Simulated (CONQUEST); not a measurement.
**Ti: 7 runs along one coordinate**

System: Ti (2 atoms in the cell).
Method: Kohn-Sham DFT of a periodic cell, PBE, PseudoDojo NC PBE, no spin polarisation (CONQUEST 1.3).

The 7 runs differ only in the geometry, by an even scaling of the cell at fixed fractional positions. The structure derives from an entry of the Crystallography Open Database.

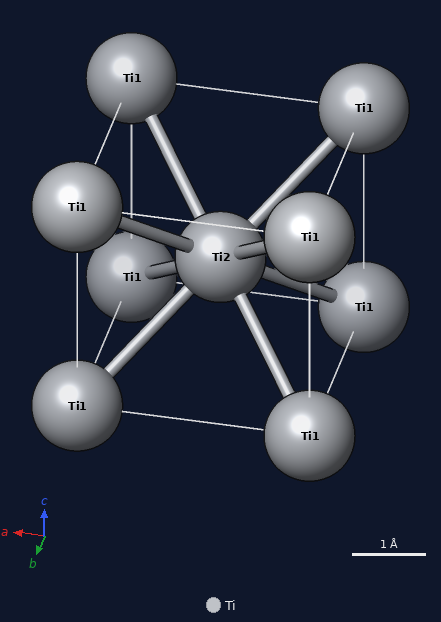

Figure 1. The structure of run 4 (ball-and-stick view of the cell of the calculation, seen at an oblique angle; atoms are numbered from 1 in the order of the input).

### Input of run 4
```
IO.Title Ti
IO.Coordinates coords.dat
IO.FractionalAtomicCoords T
IO.Iprint 2
IO.Iprint_init 1
General.NumberOfSpecies 1
General.PseudopotentialType hamann
AtomMove.TypeOfRun static
AtomMove.FullStress T
Grid.PointsAlongX 36
Grid.PointsAlongY 36
Grid.PointsAlongZ 36
DM.SolutionMethod diagon
Diag.MPMesh T
Diag.GammaCentred T
Diag.MPMeshX 8
Diag.MPMeshY 8
Diag.MPMeshZ 8
Diag.kT 0.00183747
minE.SCTolerance 1e-6
SC.MaxIters 100
IO.AtomChargeOutput T
%block ChemicalSpeciesLabel
1 47.880 Ti
%endblock
```

Command:
```bash
OMP_NUM_THREADS=1 Conquest
```

Lattice vectors (Å) and fractional positions of run 4:
```
   3.282000    0.000000    0.000000
   0.000000    3.282000    0.000000
   0.000000    0.000000    3.282000
Ti  0.000000  0.000000  0.000000
Ti  0.500000  0.500000  0.500000
```

Run 5 has the same physical settings and fractional positions; its lattice vectors (Å) are:
```
   3.303736    0.000000    0.000000
   0.000000    3.303736    0.000000
   0.000000    0.000000    3.303736
```

### Results, with one run withheld

| run | volume per atom (Å³) | free energy per atom, from the lowest run given (meV) | pressure (GPa) |
| --- | --- | --- | --- |
| 1 | 16.616 | 13.90 | 5.74 |
| 2 | 16.969 | 4.26 | 3.09 |
| 3 | 17.323 | 0.00 | 1.12 |
| 4 | 17.676 | 0.26 | −1.38 |
| 5 | 18.030 | ? | ? |
| 6 | 18.383 | 14.58 | −4.98 |
| 7 | 18.737 | 27.61 | −6.69 |

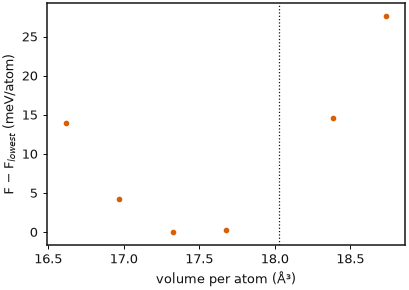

Figure 2. Free energy per atom of the runs given; the dotted line marks run 5.

What should run 5 give?

A cubic polynomial in V^(−2/3) (the Birch–Murnaghan form), fitted to the 6 runs given, misses them by at most 0.10 meV per atom. With x = V^(−2/3) − 0.14784 Å⁻², it reads F = −0.1699 − 855.06 x + 5.9304e+05 x² − 2.7796e+06 x³ (meV per atom). At run 5 it gives 5.35 meV per atom, and the run itself gives 5.70. The slope of the fit gives a pressure −dF/dV of −3.24 GPa there, and the run prints −3.30 GPa. The two needn't agree exactly: the fit is approximate, and the printed stress is taken on a finite basis. The fit has its minimum at 17.463 Å³ per atom, where V d²F/dV² gives 106 GPa: the bulk modulus at this level, since symmetry fixes the shape and the positions.

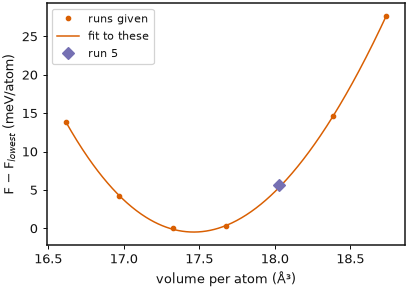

Figure 3. The fit and the withheld run.

### Some lines of the output (run 5)
```
[...]
          DFT Total Energy                 :      -118.672334495655036 Ha
          Free Energy (E-TS)               :      -118.691165451366686 Ha
          DFT Total Energy                 :      -118.688765140719539 Ha
          Free Energy (E-TS)               :      -118.690766012126161 Ha
          DFT Total Energy                 :      -118.689363478394057 Ha
          Free Energy (E-TS)               :      -118.690773729002231 Ha
          DFT Total Energy                 :      -118.689363393894041 Ha
          Free Energy (E-TS)               :      -118.690773195090387 Ha
          DFT Total Energy                 :      -118.689363364195472 Ha
          Free Energy (E-TS)               :      -118.690773888595373 Ha
          DFT Total Energy                 :      -118.689364081164427 Ha
      | Free Energy as E-TS      =      -118.690773888595373 Ha
      |* DFT total energy        =      -118.689364081164427 Ha
    force: Average pressure:     -3.30351226 GPa
```

Notes: With a small basis of atomic orbitals these values can differ much from converged plane-wave results.

Run times: 7 timed runs behind this (PBE equation of state) took 1.7 to 1.8 min of wall time each (median 1.8 min), on one thread of AMD EPYC 7B13 (Zen 3). The hosts were shared with other jobs.
